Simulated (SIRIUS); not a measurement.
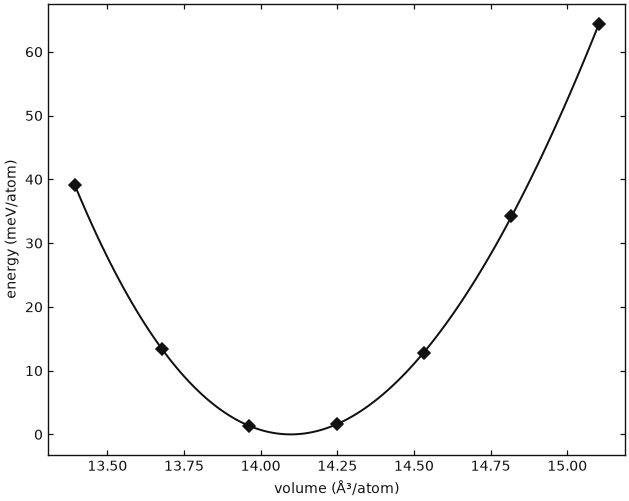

Caption: Energy against volume for Tc, space group P6_3/mmc (No. 194).

A third-order Birch–Murnaghan fit gives V0 = 14.10 Å³/atom, B0 = 325 GPa and B′ = 4.3. The energy is 39.15 meV/atom at volume 13.39 Å³/atom and 64.33 meV/atom at 15.10 Å³/atom; the lowest computed point is at volume 13.96 Å³/atom (1.32 meV/atom).

Computed with SIRIUS 7.12.0: all-electron LAPW DFT, no spin polarisation; energies at scaled volumes of the given cell, shape and fractions fixed, counted from the fit's minimum, third-order Birch-Murnaghan fit. Level: WC.

```tsv
setting	value
k mesh	11×11×3
occupations	Fermi–Dirac
smearing width	0.05 eV
potentials	all electron FP LAPW
program settings	basis apw+lo standard, gk cutoff 3.58 1/bohr, pw cutoff 20 1/bohr
```

Cell as given: a = 2.739 Å, b = 2.739 Å, c = 8.770 Å, α = 90.00°, β = 90.00°, γ = 120.00°; 4 atoms.

Note: the atomic fractions, and in a volume scan the shape, are frozen while scaling, which makes layered, chain and framework solids too stiff.

Run time: the WC equation of state behind this (4 atoms in its input) took 17 min of wall time on one thread of Arm Neoverse V1. The host was shared, so the time is rough.
